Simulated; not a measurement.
Consider LiNbO3.

```
Li Nb O
1.0
    -5.18950   -2.99616    4.67149
     5.18950   -2.99616    4.67149
     0.00000    5.99232    4.67149
Li Nb O
8 8 24
Direct
  0.28160 0.28160 0.28160
  0.78160 0.78160 0.28160
  0.78160 0.28160 0.78160
  0.28160 0.78160 0.78160
  0.78160 0.78160 0.78160
  0.28160 0.28160 0.78160
  0.28160 0.78160 0.28160
  0.78160 0.28160 0.28160
  0.00045 0.00045 0.00045
  0.50045 0.50045 0.00045
  0.50045 0.00045 0.50045
  0.00045 0.50045 0.50045
  0.50045 0.50045 0.50045
  0.00045 0.00045 0.50045
  0.00045 0.50045 0.00045
  0.50045 0.00045 0.00045
  0.53966 0.41579 0.23431
  0.03966 0.91579 0.23431
  0.03966 0.41579 0.73431
  0.53966 0.91579 0.73431
  0.23431 0.53966 0.41579
  0.73431 0.03966 0.41579
  0.73431 0.53966 0.91579
  0.23431 0.03966 0.91579
  0.41579 0.23431 0.53966
  0.91579 0.73431 0.53966
  0.91579 0.23431 0.03966
  0.41579 0.73431 0.03966
  0.73431 0.41579 0.53966
  0.23431 0.91579 0.53966
  0.23431 0.41579 0.03966
  0.73431 0.91579 0.03966
  0.41579 0.53966 0.73431
  0.91579 0.03966 0.73431
  0.91579 0.53966 0.23431
  0.41579 0.03966 0.23431
  0.53966 0.73431 0.41579
  0.03966 0.23431 0.41579
  0.03966 0.73431 0.91579
  0.53966 0.23431 0.91579
```

Space group R3c.

All numbers below come from DFT PBE, scalar-relativistic, plane waves, PAW.

Predict the valence pseudo-density and electron localisation function between the atoms.

Nb–O (1.88 Å): ρ is about 1.2 e/Å³ halfway; the ELF peaks at about 0.80 in the valence shell of O, 0.5 Å from its nucleus, and drops to about 0.30 between the two atoms (no localised pair shows between them).
Li–O (2.08 Å): ρ is about 0.26 e/Å³ halfway; the ELF peaks at about 0.85 in the valence shell of O, 0.6 Å from its nucleus, and falls to about 0 next to Li; an ionic contact with no shared pair.
Nb–O (2.16 Å): ρ at the midpoint is about 0.57 e/Å³; the ELF peaks at about 0.85 in the valence shell of O, 0.6 Å from its nucleus, and drops to about 0.15 between the two atoms: no localised pair shows between them.

Metal or insulator at this level of theory?

It is gapped, with a Kohn–Sham gap of 3.6 eV at the computed k-points (the band edges may lie off the mesh, which would make the gap smaller).

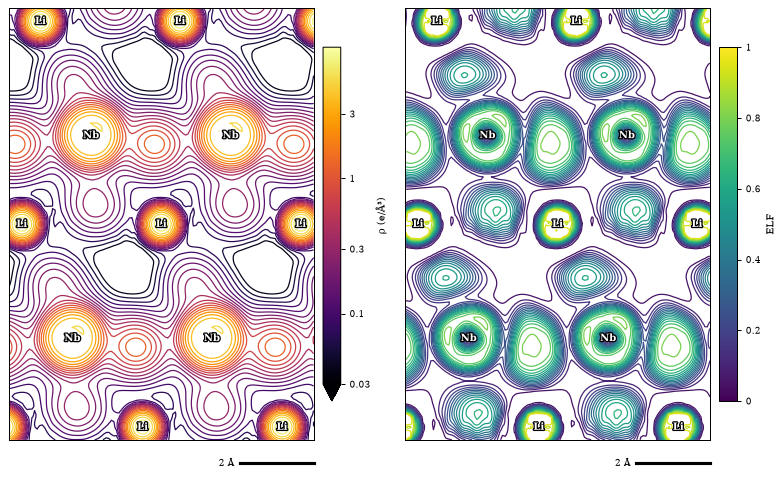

Computed valence pseudo-density and electron localisation function on the (11̄0) plane of the calculation cell, in this order. Atoms just off the plane (O, 0.6 Å away) can leave unmarked features too.

In a PAW calculation such maps are meaningful between the atoms, not at the nuclei.

Cost: a run of the PBE single point behind this (40 atoms in its input) needed 4.3 s on 8 threads of Arm Neoverse V1, with a peak memory of 1.6 GiB. Launch command: `dft run input.yaml --threads 8 --pin off --max-ram 22528MiB --backend cpu --events-out ev --progress --plain --runs-dir out`. The host was shared with other jobs. The program was a development build.
